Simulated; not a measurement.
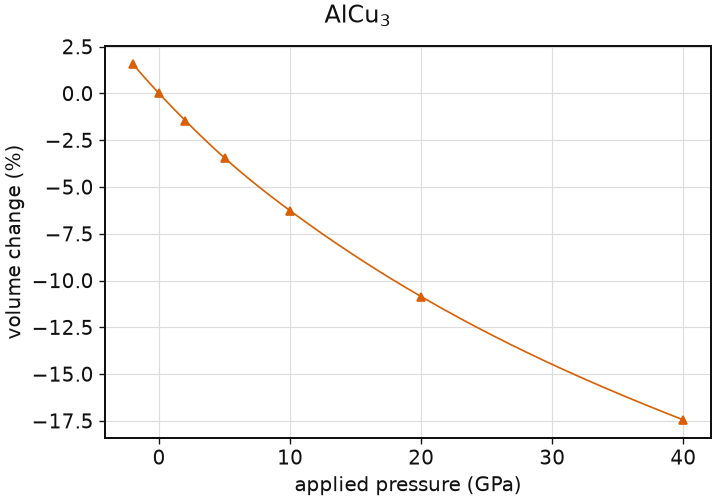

The picture above shows the volume change against applied pressure for AlCu₃, space group Fm-3m (No. 225).

The given structure:
```
CELL_PARAMETERS angstrom
0.00000 2.92720 2.92720
2.92720 0.00000 2.92720
2.92720 2.92720 0.00000
ATOMIC_POSITIONS crystal
Al 0.00000 0.00000 0.00000
Cu 0.50000 0.50000 0.50000
Cu 0.25000 0.25000 0.25000
Cu 0.75000 0.75000 0.75000
```

Method: volume, enthalpy and cell of a crystal along a series of hydrostatic pressures at zero temperature, keeping its symmetry; changes are against the given cell; the k mesh follows the cell and the gap; plane waves with PAW datasets, Γ-centred k mesh; energies extrapolated to zero smearing. Level: PBE, no spin polarisation.

| setting | value |
| --- | --- |
| wave cutoff | 420 eV |
| occupations | Gaussian |
| k mesh at zero pressure | 12×12×12 |
| smearing width at zero pressure | 0.1 eV |

From this curve and the settings, what does the calculation give for the change of a and enthalpy change at the same points?

The change of a falls from 0.52 % at applied pressure −2 GPa to −6.19 % at 40 GPa. The enthalpy change rises from −0.16 eV/atom at applied pressure −2 GPa to 2.81 eV/atom at 40 GPa.

```tsv
applied pressure (GPa)	change of a (%)	enthalpy change (eV/atom)
-2	0.52	-0.16
0	0.00	0.00
2	-0.49	0.16
5	-1.16	0.38
10	-2.13	0.76
20	-3.76	1.47
40	-6.19	2.81
```

Time and hardware: 7 timed runs behind this (inputs of 4 atoms) needed 19 to 33 s of wall time each (median 26 s), on one thread of Arm Neoverse V2 or Intel Xeon 6975P-C (Granite Rapids). Of these: PBE cell relaxation, 19 s. Launch command: `dft run input.yaml --threads 1 --pin off --max-ram 2560MiB --backend cpu --events-out ev --progress --plain --runs-dir out`. The hosts were shared with other jobs. The program was a development build.
